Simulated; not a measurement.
## Geometry relaxation of Ni (part 2 of 2)

Ni (1 atom in the cell); DFT PBE, scalar-relativistic, plane waves, PAW, spin-polarised; cutoff 420 eV, 20×20×20 k-mesh, Gaussian smearing of 0.2 eV, collinear spins. The structure derives from an entry of the Crystallography Open Database.

Geometry of the input (Å; fractional positions):
```
0.0000  1.7592  1.7592
1.7592  0.0000  1.7592
1.7592  1.7592  0.0000
Ni 0.0000  0.0000  0.0000
```

## What the program printed, continued
```
relax step   3: F+E_penalty+E_count = -5839.73819773 eV  Δ(F+E_penalty+E_count) = +1.509e-7 eV  max|allowed force component| = 0.000e0 eV/Å  Δτ_max = 0.0000 Å  P = -0.002 GPa  Ω = 10.902 Å³  energy of the carried Pulay correction = -4.487e-6 eV  (8 SCF iters, dr2 threshold 3.19e-8 eV, accepted)
Initial wavefunctions: pseudopotential atomic-orbital guess (no wavefunctions were taken with the density)
iter 1 solved again at ethr=1.30e-7 eV; its pass at ethr=3.10e-3 eV (dr2=2.34e-5 eV) is discarded
SCF iter   1: F=—  HF=-5839.738201 eV  |F-HF|=—  |Δ(HF+E_count)|=         —  Δρ=3.90e-6 (↑1.71e-6 ↓3.90e-6)  dr2=2.13e-9  dr2_m=1.48e-10  M=0.635 μB ∫|m|=0.724 μB  β_m=0.65  ethr=1.30e-7  ⟨swp⟩=2.7  Hψ=52495  notcnv=0
eigensolver tolerance schedule: the retry pair's looser diagonalisation over-reported the residual by 11022.84 of it (diagonalisation noise at 0.86 of the residual, at the tolerance the schedule requests for it); recorded, not acted on — ethr = c·dr2/N_el stays at c = 1.0e-1
preconditioner: auto → none  [metal: Δε(μ)=0.002 eV  Ē_g=16.695 eV  σ=0.200 eV  W_gap=0.01  n_scr=0 (ndim 8)  ℏωp=35.6 eV  f_vac=0.000  D(μ)=1.66/eV (n_scr^D=26)]
SCF iter   2: F=—  HF=-5839.738203 eV  |F-HF|=—  |Δ(HF+E_count)|=   2.24e-6  Δρ=1.53e-6 (↑1.53e-6 ↓9.94e-7)  dr2=2.93e-10  dr2_m=1.12e-11  M=0.635 μB ∫|m|=0.724 μB  β_m=0.46  ethr=1.18e-11  ⟨swp⟩=2.9  Hψ=13864  notcnv=0
SCF iter   3: F=—  HF=-5839.738203 eV  |F-HF|=—  |Δ(HF+E_count)|=  3.64e-12  Δρ=1.58e-6 (↑1.09e-6 ↓1.58e-6)  dr2=4.26e-10  dr2_m=7.32e-12  M=0.635 μB ∫|m|=0.724 μB  β_m=0.39  ethr=1.63e-12  ⟨swp⟩=2.0  Hψ=11710  notcnv=0
SCF iter   4: F=—  HF=-5839.738203 eV  |F-HF|=—  |Δ(HF+E_count)|=  1.39e-10  Δρ=1.99e-7 (↑1.99e-7 ↓1.76e-7)  dr2=7.53e-12  dr2_m=1.75e-13  M=0.635 μB ∫|m|=0.724 μB  β_m=0.53  ethr=1.63e-12  ⟨swp⟩=2.2  Hψ=9306  notcnv=0
SCF iter   5: F=—  HF=-5839.738203 eV  |F-HF|=—  |Δ(HF+E_count)|=  1.82e-11  Δρ=7.38e-8 (↑4.69e-8 ↓7.38e-8)  dr2=2.44e-13  dr2_m=2.95e-13  M=0.635 μB ∫|m|=0.724 μB  β_m=0.77  ethr=4.18e-14 (applied; sched 1.00e-12)  ⟨swp⟩=2.3  Hψ=10435  notcnv=0
SCF iter   6: F=—  HF=-5839.738203 eV  |F-HF|=—  |Δ(HF+E_count)|=  1.00e-11  Δρ=1.52e-7 (↑6.53e-8 ↓1.52e-7)  dr2=2.71e-12  dr2_m=2.09e-13  M=0.635 μB ∫|m|=0.724 μB  β_m=0.88  ethr=2.22e-15 (applied; sched 1.00e-12)  ⟨swp⟩=2.0  Hψ=10692  notcnv=0  recentre
SCF iter   7: F=—  HF=-5839.738203 eV  |F-HF|=—  |Δ(HF+E_count)|=  1.82e-12  Δρ=2.59e-8 (↑2.59e-8 ↓1.13e-8)  dr2=4.62e-14  dr2_m=6.83e-15  M=0.635 μB ∫|m|=0.724 μB  β_m=0.94  ethr=1.51e-14 (applied; sched 1.00e-12)  ⟨swp⟩=2.1  Hψ=10239  notcnv=0
SCF iter   8: F=-5839.738203 eV  HF=-5839.738203 eV  |F-HF|=1.82e-12  |Δ(HF+E_count)|=  9.09e-13  Δρ=2.30e-8 (↑8.61e-9 ↓2.30e-8)  dr2=6.64e-14  dr2_m=6.09e-15  M=0.635 μB ∫|m|=0.724 μB  ethr=1.00e-12  ⟨swp⟩=2.8  Hψ=22097  notcnv=0
SCF 4 converged in 8 iterations: F = -5839.738203 eV  dr2 = 6.64e-14
relax step   4: F+E_penalty+E_count = -5839.73820281 eV  Δ(F+E_penalty+E_count) = -5.077e-6 eV  max|allowed force component| = 0.000e0 eV/Å  Δτ_max = 0.0000 Å  P = -0.004 GPa  Ω = 10.902 Å³  stress off target by 3.64e-3 GPa  SCF on the basis re-selected at this cell (its energy is not comparable with the rows above)  (8 SCF iters)
```

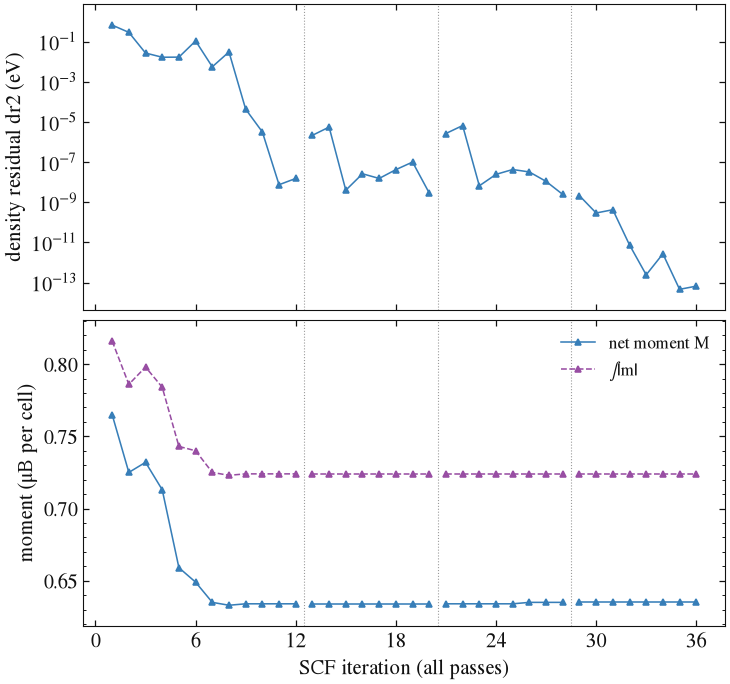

**Figure 1.** Convergence of the self-consistent field: density residual dr2 and magnetic moment against the SCF iteration. The dotted lines part the SCF passes of the relaxation: geometry steps, rejected trials and re-solves on a re-selected basis. The passes take 12, 8, 8 and 8 iterations. The net moment goes from 0.8 to 0.6 μB per cell.

```
basis re-selected at this cell: Δ(F+E_penalty+E_count) = -5.077e-6 eV, ΔP = -0.002 GPa vs the last step (what re-selecting the basis moved, of the pressure what is left beyond the Pulay correction that the steps carried, after the strain that the cell walked since its last selection, with what the two solves' SCF thresholds leave and, on support functions, any second-order correction that the steps lacked; it is no measure of the basis error at this ecutwfc). This SCF's stress stands 3.64e-3 GPa from its target on what of the cell is left free (relax.cell.stress_tol is 1.00e-2 GPa) and its largest allowed force component is 0.00e0 eV/Å (relax.f_tol is 1.00e-3 eV/Å): within both
SCF converged after 8 iterations
Magnetization: 0.6345 μB (9.3173 up, 8.6827 down)
Absolute magnetization: 0.7252 μB (∫|ρ↑−ρ↓|, with the PAW one-centre terms)
Spin contamination: 0.0070 ħ² per cell (⟨S²⟩ above its minimum at these occupations)
Per-site moments (μB) at R_I (Å): [(0.6729897346804559, 1.0266588467925295)]
Free energy (F): -5839.738203 eV
Harris-Foulkes:  -5839.738203 eV  (|F-HF|=1.82e-12)
Internal energy: -5839.705023 eV  (E = F + TS)
E sigma→0 (E₀):  -5839.721613 eV
Entropy (-TS):   -0.033180 eV (-33.180 meV/atom)
Fermi energy:    18.133093 eV
--- Per-component energies (eV) ---
  E_band       = -285.012865
  E_kinetic    = 282.059888
  E_local      = -3440.311883  (includes V_loc(G=0)·N_el)
  E_nonlocal   = 635.564031
  E_hartree    = 1436.017883
  E_xc         = -84.781207
  E_vxc        = -109.324105  (∫ρ·V_xc dr)
  E_paw        = -1629.637830  (= ΣΔE_a)
  E_vpaw       = -525.037131  (= ΣTr[D̂ρ^β])
  E_aug_tail   = 0.000590  (compensation charges beyond the density's cutoff)
  E_ewald      = -3038.616494
  E_smearing   = -0.033180  (= −TS)
  E_closure    = -0.000000  (closes the sum)
  Σ components = -5839.738203   (vs F -5839.738203, Δ=0.00e0)
--- Forces (eV/Å), atoms counted from 1 ---
  atom   1  Ni     0.00000000     0.00000000     0.00000000
  max |Σ_I F_I| component: 5.75e-32 eV/Å
--- Stress (GPa, compression-positive) ---
       -0.003640      -0.000000      -0.000000
       -0.000000      -0.003640       0.000000
       -0.000000       0.000000      -0.003640
  P = ⅓ Tr σ = -0.0036 GPa (-0.036 kbar)
--- Band table (eV; the first three rows and the last of 512) ---
  k-point 0 ↑: bands = ["-85.5327", "-45.7908", "-45.7908", "-45.7908", "9.0256", "15.6841", "15.6841", "15.6841", "16.8635", "16.8635", "41.6114", "45.5650", "45.5650", "45.5650"]
  k-point 1 ↑: bands = ["-85.5319", "-45.7962", "-45.7916", "-45.7916", "9.1235", "15.6584", "15.7064", "15.7064", "16.8539", "16.8539", "41.3146", "44.1596", "45.2843", "45.2843"]
  k-point 2 ↑: bands = ["-85.5295", "-45.8117", "-45.7938", "-45.7938", "9.4139", "15.5874", "15.7665", "15.7665", "16.8315", "16.8315", "39.8808", "42.9219", "44.7350", "44.7350"]
  k-point 255 ↓: bands = ["-84.6418", "-45.1122", "-45.1122", "-45.0494", "14.7278", "15.6458", "15.6458", "17.3768", "18.5391", "25.9708", "25.9708", "28.1966", "29.2432", "48.2248"]
--- Relaxed structure (3 steps of the walk, 3 accepted, 1 SCFs on fresh bases) ---
  F+E_penalty+E_count = -5839.73820281 eV   max|allowed force component| = 0.000e0 eV/Å   (the final SCF, on the basis selected at the relaxed cell)
  cell:  # Å, volume = 10.9016 Å³
    - [-3.296068783779335e-34, 1.7598968061385658, 1.7598968061385658]
    - [1.7598968061385658, -3.2323766333681403e-34, 1.7598968061385658]
    - [1.7598968061385658, 1.7598968061385658, -4.649526980017227e-34]
  atoms:
    - { symbol: Ni, position: [0.0, 0.0, 0.0] }
--- Löwdin populations: 1 site ---
  site symbol       q [e]    m [muB]
     0     Ni     17.7785     0.6646
  spilling = 0.012304 (of n_electrons = 18.000000)
```

## Trajectory as extended XYZ (Å, eV, eV/Å), 4 frames, from step=1 to step=4
```
1
Lattice="0.0000 1.7592 1.7592 1.7592 0.0000 1.7592 1.7592 1.7592 0.0000" Properties=species:S:1:pos:R:3:forces:R:3 step=1 energy=-5839.73819 pressure_GPa=0.22
Ni    0.0000    0.0000    0.0000    0.0000   0.0000   0.0000
1
Lattice="0.0000 1.7596 1.7596 1.7596 0.0000 1.7596 1.7596 1.7596 0.0000" Properties=species:S:1:pos:R:3:forces:R:3 step=2 energy=-5839.73820 pressure_GPa=0.11
Ni    0.0000    0.0000    0.0000    0.0000   0.0000   0.0000
1
Lattice="0.0000 1.7599 1.7599 1.7599 0.0000 1.7599 1.7599 1.7599 0.0000" Properties=species:S:1:pos:R:3:forces:R:3 step=3 energy=-5839.73820 pressure_GPa=-0.00
Ni    0.0000    0.0000    0.0000    0.0000   0.0000   0.0000
1
Lattice="0.0000 1.7599 1.7599 1.7599 0.0000 1.7599 1.7599 1.7599 0.0000" Properties=species:S:1:pos:R:3:forces:R:3 step=4 energy=-5839.73820 pressure_GPa=-0.00
Ni    0.0000    0.0000    0.0000    0.0000   0.0000   0.0000
```

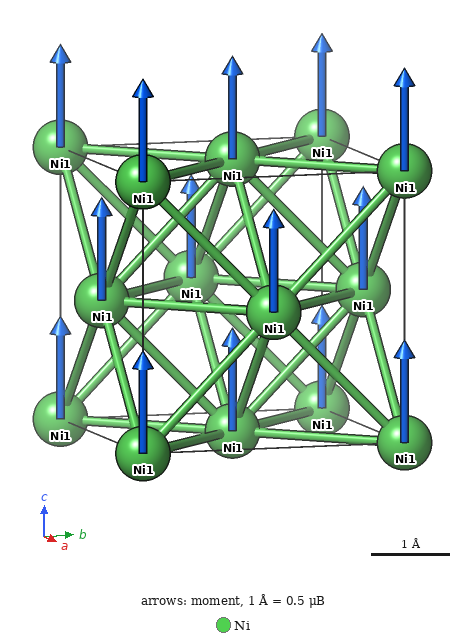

**Figure 2.** Magnetic moments of the sites as blue arrows (ball-and-stick view of the cell 4 times as large as that of the calculation, set on its symmetry axes, seen slightly off an axis; atoms are numbered from 1 in the order of the input); small moments hardly show. The run is collinear, so the axis drawn is arbitrary. Site moments: Ni1 (0.67 μB). They are counted near the atoms and needn't add up to the moment of the cell.

## Key numbers

- outcome: converged
- space group (tolerance 0.01 Å): Fm-3m (225)
- electrons treated: 18
- free energy: −5839.7382 eV
- Fermi energy: 18.133 eV
- gap on the k-point mesh: none (metallic)
- net moment of the cell: 0.63 μB
- integrated absolute moment: 0.73 μB
- pressure: 0.00 GPa
- final volume: 10.90 Å³
- largest force (length of the vector) at the end: under 0.001 eV/Å
- final cell: a = 2.489 Å, b = 2.489 Å, c = 2.489 Å, α = 60.00°, β = 60.00°, γ = 60.00°
- wall time: 35 s
- peak memory: 0.41 GiB

## Remarks

Results are sensitive to the k-point mesh.

Hardware: one thread of Intel Xeon Platinum 8375C (Ice Lake). The host was shared, and the program was a development build.
